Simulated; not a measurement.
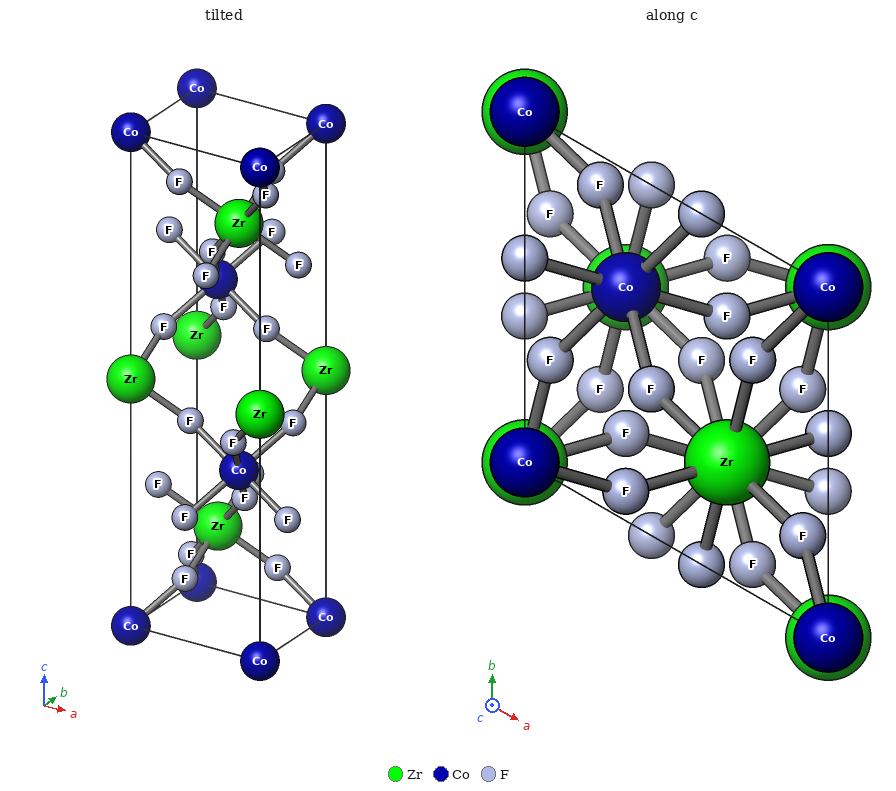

We look at a ball-and-stick model of the crystal slightly off an axis and along the c axis. The outline marks the conventional unit cell.

### What ratio of elements does the structure have?

ZrCoF$_{6}$. The cell holds 3 Zr, 3 Co, 18 F, counting shared atoms by their share.

### State the lattice type.

Rhombohedral (trigonal R) lattice; the crystal system is trigonal.

### Give the coordination environment of Zr.

Six F in an octahedral arrangement.

Provenance: a structure as deposited in the Crystallography Open Database. Earlier steps of the study, as a rule a relaxation of our own, may have changed the cell and positions, so they can lie some per cent off the listed ones. It was set up as input for a calculation with the program.

Cost: the PBE cell relaxation behind this (8 atoms in its input) was stopped at its time limit after 85 min of wall time on one thread of Arm Neoverse V1, with a peak memory of 2.1 GiB. The host was shared, so the time is rough. The program was a development build.
